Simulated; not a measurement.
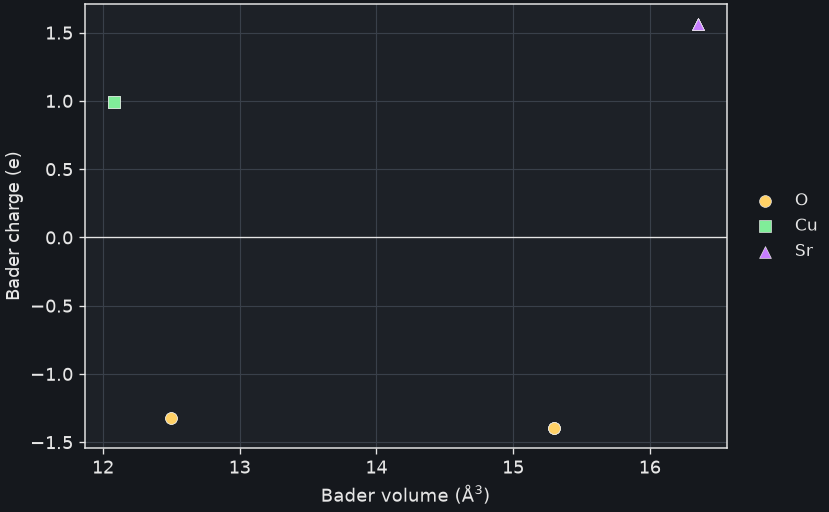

Bader charges of the atoms (positive: electrons lost), against the volumes of their basins.

Input of the run:

```
crystal:
  lattice:
    - [0.0, 3.93279746, 0.0]
    - [6.37772677, -1.96639873, 1.7517637]
    - [-12.75545353, 0.0, 3.50352739]
  atoms:
    - { symbol: Sr, position: [0.1762, 0.3524, 0.3238] }
    - { symbol: Sr, position: [0.6762, 0.3524, 0.8238] }
    - { symbol: Sr, position: [0.3238, 0.6476, 0.1762] }
    - { symbol: Sr, position: [0.8238, 0.6476, 0.6762] }
    - { symbol: Cu, position: [0.0, 0.0, 0.5], spin: 1.0 }
    - { symbol: Cu, position: [0.5, 0.0, 0.0], spin: -1.0 }
    - { symbol: O, position: [0.077, 0.154, 0.423] }
    - { symbol: O, position: [0.577, 0.154, 0.923] }
    - { symbol: O, position: [0.423, 0.846, 0.077] }
    - { symbol: O, position: [0.923, 0.846, 0.577] }
    - { symbol: O, position: [0.0, 0.0, 0.0] }
    - { symbol: O, position: [0.5, 0.0, 0.5] }
kpoints:
  mp_grid: { grid: [5, 5, 3], shift: [0, 0, 0] }
  band_path:
    path:
      - [0.0, 0.0, 0.0]
      - [0.0, -0.5, 1.0]
      - [0.0, -0.73113924, 0.53772153]
      - [0.0, -0.26886076, -0.53772152]
      - [0.0, 0.0, 0.0]
      - [-0.54753148, 0.27376574, 0.0]
      - [-0.45246852, -0.27376574, 1.0]
      - [0.0, -0.5, 1.0]
      - [0.0, 0.0, 0.0]
      - [0.0, -0.5, 0.0]
      - [-0.5, -0.25, 0.0]
    npoints: 6
magnetization:
  spin_polarized: true
scf:
  occupations: { method: fermi_dirac, width: 0.0594 }
  lower_state_search: "off"
  max_iter: 200
hamiltonian:
  pseudopotentials: { kind: paw }
  xc: r2scan
  hubbard:
    projectors: all-electron-ortho-atomic
    sites: [{ species: Cu, l: d, u_eff: 3.43 }]
basis:
  ecutwfc: 500
  fft_grid_basis: typed
output:
  forces: true
  stress: true
  eigenvalues: true
  bader: true
  populations: true
  elf: true
  write_potential: true
  volumetric_format: npy
  dos:
    e_range: [-12, 8]
    de: 0.05
    projected: { site_lists: { Cu: [Cu], O: [O], Sr: [Sr] } }
checkpoint:
  read: saved_state
```

Run as:
```bash
dft run input.yaml --threads 2 --pin off --max-ram 5120MiB --backend cpu --events-out ev --progress --plain --runs-dir out
```

**Which way does charge flow, and how much?**

The Bader charges are Sr +1.56 e, Cu +0.99 e and O from −1.40 to −1.32 e. Summed over the cell, Sr gives up most (6.2 e) and O takes most (8.2 e).

**Which atoms take the most room?**

Sr has the largest basins, 16.4 Å³ on average, and Cu the smallest, 12.1 Å³.

Cost: the calculation behind this (12 atoms in its input) took 2.1 min of wall time on 2 threads (processor not recorded). The program was a development build.
